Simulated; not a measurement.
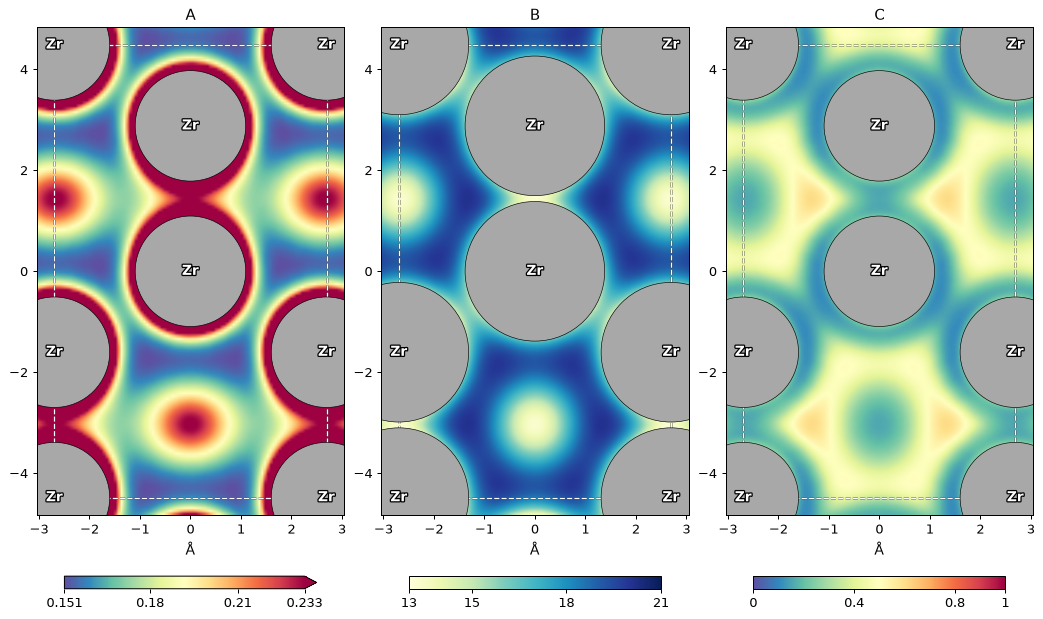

Zr2Rh: 3 fields on the (110) plane of the conventional cell, with unlabelled colour scales. Grey discs cover the atomic cores.

Space group I4/mcm; changed on purpose from its base cell (volume × 0.94, shape and atoms relaxed); computed pressure about 10 GPa in this cell; computed without spin polarisation.

These are results of DFT PBEsol, scalar-relativistic, plane waves, PAW, not measurements.

> Which field does each panel show? The fields are: electron localisation function, electrostatic potential energy of an electron and valence pseudo-density.

Panel A: valence pseudo-density. Panel B: electrostatic potential energy of an electron (low next to the atoms, rising into the space between them). Panel C: electron localisation function. From the grid: Zr–Zr (2.88 Å): ρ is about 0.23 e/Å³ halfway; the ELF is about 0.15 at the midpoint; no localised pair shows between them.

A run of the PBEsol fixed-volume relaxation behind this (6 atoms in its input) took 86 s of wall time on one thread of Arm Neoverse V1, with a peak memory of 0.54 GiB. The host was shared with other jobs. The program was a development build.
